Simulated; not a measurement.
**Mending a single-point calculation on CsH**

System: CsH (Fm-3m, 2 atoms in the cell).
Method of run 1: DFT, PBE, plane waves, PAW, no spin polarisation.

The structure derives from an entry of the Crystallography Open Database. Some settings of this run were made unusual or wrong on purpose. The geometry comes from this level: r2SCAN. Text and figures count atoms from 1; the logs count them from 0 in places.

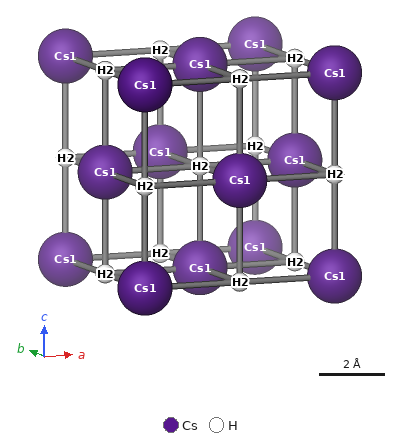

Fig. 1: The structure as given in the input (ball-and-stick view of the cell 4 times as large as that of the calculation, set on its symmetry axes, seen slightly off an axis; atoms are numbered from 1 in the order of the input). Near neighbours in the crystal (not all of them lie inside the picture): Cs has 6 H at 3.19 Å; H has 6 Cs at 3.19 Å.

**The input, run 1**
```yaml
crystal:
  lattice:
    - [0.0, 3.1892011697, 3.1892011697]
    - [3.1892011697, 0.0, 3.1892011697]
    - [3.1892011697, 3.1892011697, 0.0]
  atoms:
    - { symbol: Cs, position: [0.0, 0.0, 0.0] }
    - { symbol: H, position: [0.5, 0.5, 0.5] }
kpoints:
  mp_grid: { grid: [1, 1, 1] }
hamiltonian:
  xc: pbe
scf:
  occupations: { method: fixed }
  n_extra_bands: 4
output:
  forces: true
  stress: true
  eigenvalues: true
```

Command:
```bash
dft run input.yaml --threads 4 --pin off --max-ram 3686MiB --backend cpu --events-out ev --progress --plain --runs-dir out
```

Hardware: 4 threads of Arm Neoverse V1, 24 GiB of memory available, shared host.

**Output, shortened to warnings, some set-up lines, iterations and results (run 1)**
```
Basis set: ecut = 420 eV, 1243 PW (Γ), exchange–correlation on 64×64×64 points (8 copies of the dense FFT grid, shifted against one another)
Symmetry: 48 space group operations
k-points: 1
Initial density: superposition of atomic densities (neutral atoms: chi_scale 0, normalization atom), corrected by the library's trained network
[...]
SCF iter   1: F=—  HF=-5687.182408 eV  |F-HF|=—  |Δ(HF+E_count)|=         —  Δρ=2.38e-2  dr2=6.54e-1  ethr=1.77e-3  ⟨swp⟩=4.0  Hψ=58  notcnv=0  defer=1
SCF iter   2: F=—  HF=-5686.936996 eV  |F-HF|=—  |Δ(HF+E_count)|=   2.45e-1  Δρ=2.43e-3  dr2=4.92e-3  ethr=1.77e-3  ⟨swp⟩=4.0  Hψ=31  notcnv=0
SCF iter   3: F=—  HF=-5686.937287 eV  |F-HF|=—  |Δ(HF+E_count)|=   2.91e-4  Δρ=1.44e-3  dr2=9.17e-4  ethr=4.92e-5  ⟨swp⟩=3.0  Hψ=25  notcnv=0
SCF iter   4: F=—  HF=-5686.937768 eV  |F-HF|=—  |Δ(HF+E_count)|=   4.81e-4  Δρ=2.19e-4  dr2=2.76e-5  ethr=9.17e-6  ⟨swp⟩=2.0  Hψ=14  notcnv=0
SCF iter   5: F=—  HF=-5686.937787 eV  |F-HF|=—  |Δ(HF+E_count)|=   1.96e-5  Δρ=1.87e-5  dr2=2.20e-7  ethr=2.76e-7  ⟨swp⟩=3.0  Hψ=15  notcnv=0
SCF iter   6: F=-5686.937788 eV  HF=-5686.937788 eV  |F-HF|=1.34e-9  |Δ(HF+E_count)|=   6.34e-7  Δρ=2.94e-6  dr2=5.66e-9  ethr=1.00e-9  ⟨swp⟩=5.0  Hψ=52  notcnv=0
SCF 1 converged in 6 iterations: F = -5686.937788 eV  dr2 = 5.66e-9
SCF converged after 6 iterations
Free energy (F): -5686.937788 eV
Harris-Foulkes:  -5686.937788 eV  (|F-HF|=1.34e-9)
Internal energy: -5686.937788 eV  (E = F + TS)
E sigma→0 (E₀):  -5686.937788 eV
Fermi energy:    0.914417 eV
--- Per-component energies (eV) ---
  E_band       = -56.945575
  E_kinetic    = 157.390742
  E_local      = -270.864860  (includes V_loc(G=0)·N_el)
  E_nonlocal   = 32.166012
  E_hartree    = 92.438017
  E_xc         = -184.065772
  E_vxc        = -138.882549  (∫ρ·V_xc dr)
  E_paw        = -5067.484452  (= ΣΔE_a)
  E_vpaw       = -21.629613  (= ΣTr[D̂ρ^β])
  E_aug_tail   = -0.000983  (compensation charges beyond the density's cutoff)
  E_ewald      = -446.516491
  E_smearing   = -0.000000  (= −TS)
  E_closure    = 0.000000  (closes the sum)
  Σ components = -5686.937788   (vs F -5686.937788, Δ=0.00e0)
--- Forces (eV/Å), atoms counted from 1 ---
  atom   1  Cs     0.00000000     0.00000000     0.00000000
  atom   2  H      0.00000000    -0.00000000     0.00000000
  max |Σ_I F_I| component: 6.89e-24 eV/Å
--- Stress (GPa, compression-positive) ---
        9.704082       0.000000       0.000000
        0.000000       9.704082      -0.000000
        0.000000       0.000000       9.704082
  P = ⅓ Tr σ = 9.7041 GPa (97.041 kbar)
```

### Diagnose this run and give a change of the input that cures it.

Some settings of this run were drawn to be unusual or wrong. It converged; results that depend on the unusual settings are not reference values.

A run of the same system that converges differs from this input as follows (lines with − go, lines with + come):
```diff
-  mp_grid: { grid: [1, 1, 1] }
+  mp_grid: { grid: [6, 6, 6] }
```

**Output, shortened to warnings, some set-up lines, iterations and results (run 2)**
```
Basis set: ecut = 420 eV, 1243 PW (Γ), exchange–correlation on 64×64×64 points (8 copies of the dense FFT grid, shifted against one another)
Symmetry: 48 space group operations
k-points: 16 of 216
Initial density: superposition of atomic densities (neutral atoms: chi_scale 0, normalization atom), corrected by the library's trained network
[...]
SCF iter   1: F=—  HF=-5686.955747 eV  |F-HF|=—  |Δ(HF+E_count)|=         —  Δρ=4.11e-4  dr2=1.71e-4  ethr=1.77e-3  ⟨swp⟩=4.3  Hψ=920  notcnv=0  defer=30
SCF iter   2: F=—  HF=-5686.956045 eV  |F-HF|=—  |Δ(HF+E_count)|=   2.98e-4  Δρ=1.93e-4  dr2=1.78e-5  ethr=1.71e-6  ⟨swp⟩=2.0  Hψ=376  notcnv=0  defer=28
SCF iter   3: F=—  HF=-5686.956069 eV  |F-HF|=—  |Δ(HF+E_count)|=   2.36e-5  Δρ=9.11e-5  dr2=3.37e-6  ethr=1.78e-7  ⟨swp⟩=1.9  Hψ=171  notcnv=0  defer=28
SCF iter   4: F=—  HF=-5686.956091 eV  |F-HF|=—  |Δ(HF+E_count)|=   2.20e-5  Δρ=2.16e-5  dr2=4.07e-7  ethr=3.37e-8  ⟨swp⟩=2.1  Hψ=235  notcnv=0  defer=30
SCF iter   5: F=—  HF=-5686.956091 eV  |F-HF|=—  |Δ(HF+E_count)|=   2.56e-8  Δρ=1.44e-5  dr2=1.68e-7  ethr=4.07e-9  ⟨swp⟩=1.8  Hψ=192  notcnv=0  defer=30
SCF iter   6: F=-5686.956091 eV  HF=-5686.956091 eV  |F-HF|=6.03e-9  |Δ(HF+E_count)|=   4.33e-8  Δρ=3.99e-6  dr2=1.32e-8  ethr=1.00e-9  ⟨swp⟩=8.0  Hψ=918  notcnv=0
SCF 1 converged in 6 iterations: F = -5686.956091 eV  dr2 = 1.32e-8
SCF converged after 6 iterations
Free energy (F): -5686.956091 eV
Harris-Foulkes:  -5686.956091 eV  (|F-HF|=6.03e-9)
Internal energy: -5686.956091 eV  (E = F + TS)
E sigma→0 (E₀):  -5686.956091 eV
Fermi energy:    3.273269 eV
--- Per-component energies (eV) ---
  E_band       = -60.507035
  E_kinetic    = 155.410908
  E_local      = -265.506542  (includes V_loc(G=0)·N_el)
  E_nonlocal   = 31.406552
  E_hartree    = 88.837014
  E_xc         = -183.463985
  E_vxc        = -138.251140  (∫ρ·V_xc dr)
  E_paw        = -5067.122448  (= ΣΔE_a)
  E_vpaw       = -21.238790  (= ΣTr[D̂ρ^β])
  E_aug_tail   = -0.001099  (compensation charges beyond the density's cutoff)
  E_ewald      = -446.516491
  E_smearing   = -0.000000  (= −TS)
  E_closure    = -0.000000  (closes the sum)
  Σ components = -5686.956091   (vs F -5686.956091, Δ=0.00e0)
--- Forces (eV/Å), atoms counted from 1 ---
  atom   1  Cs    -0.00000000     0.00000000    -0.00000000
  atom   2  H      0.00000000     0.00000000     0.00000000
  max |Σ_I F_I| component: 6.16e-31 eV/Å
--- Stress (GPa, compression-positive) ---
        0.252677       0.000000      -0.000000
       -0.000000       0.252677       0.000000
       -0.000000      -0.000000       0.252677
  P = ⅓ Tr σ = 0.2527 GPa (2.527 kbar)
```

**The two runs side by side**

| quantity | run 1 | run 2 |
| --- | --- | --- |
| outcome | converged | converged |
| free energy per atom (eV) | −2843.4689 | −2843.4780 |
| gap on the mesh (eV) | 7.61 | 2.33 |
| pressure (GPa) | 9.70 | 0.25 |
| largest force (eV/Å) | 0.000 | 0.000 |
| SCF iterations | 6 | 6 |
| irreducible k-points | 1 | 16 |
| plane waves at Γ | 1243 | 1243 |

The free energy of run 2 is 9.2 meV per atom lower, which measures how much it depends on this numerical setting. The gap on the mesh goes from 7.61 to 2.33 eV. The pressure goes from 9.70 to 0.25 GPa. The number of SCF iterations is the same. The irreducible k-points go from 1 to 16.

Of two timed runs behind this (inputs of 2 atoms), the shorter took 0.26 s of wall time and the longer 0.39 s, on 4 threads of Arm Neoverse V1. Among them: PBE single point, 0.39 s. The machines were shared, and the program was a development build.
